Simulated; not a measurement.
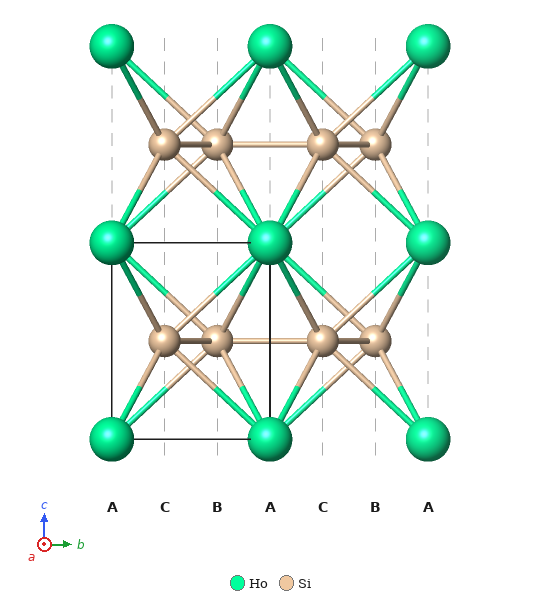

Projection along an edge of the hexagonal mesh, stacking direction c upwards. The dashed lines mark the three columns A (0, 0), B (1/3, 2/3) and C (2/3, 1/3). The sequence starts with the first layer at or above the cell's origin.

HoSi₂. Coordinates: a calculation's input that goes back to an entry of the Crystallography Open Database (an earlier step may have relaxed or displaced it).

Q: Read off the stacking sequence over one period.

A: Ho(A) – Si(B)+Si(C) (two layers in 4.11 Å).

Heights of the layers:

| layer | atoms (column) | height (Å) | to next (Å) |
| --- | --- | --- | --- |
| 1 | Ho(A) | 0.00 | 2.05 |
| 2 | Si(B)+Si(C) | 2.05 | 2.05 |

Timing: the calculation behind this (3 atoms in its input) took 6.8 min on one thread (processor not recorded). The program was a development build.
